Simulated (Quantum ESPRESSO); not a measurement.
**Phonon calculation of NiO (part 3 of 3)**

NiO (Fm-3m, 2 atoms in the cell); Kohn-Sham DFT of a periodic cell, RPBE, PseudoDojo 0.4.1 SR PBE standard, spin-polarised (Quantum ESPRESSO 7.5); cutoff 1333.36 eV, 6×6×6 k-mesh, fermi-dirac of 0.05 eV, collinear spins. The structure derives from an entry of the Crystallography Open Database.

Geometry of the input (Å; fractional positions):
```
0.0000  2.0859  2.0859
2.0859  0.0000  2.0859
2.0859  2.0859  0.0000
Ni 0.0000  0.0000  0.0000
O  0.5000  0.5000  0.5000
```

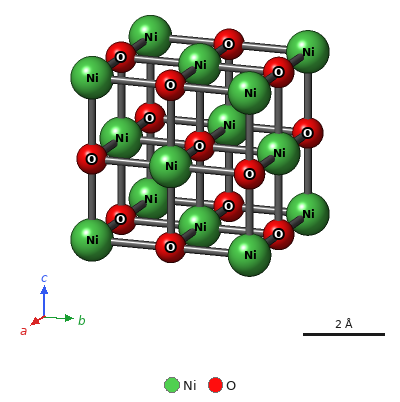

**Figure 1.** The input geometry (ball-and-stick view of the cell 4 times as large as that of the calculation, set on its symmetry axes, seen slightly off an axis).

### Remarks

Also noted for this run: potentials made for another functional; mesh may be thin for phonons of a metal. Points of doubt noted for this run: coarse mesh; mesh may be thin for phonons of a metal; potentials made for another functional.

Run time: the RPBE phonon run behind this took 10 min on one thread of Arm Neoverse V2. The host was shared, so the time is rough.
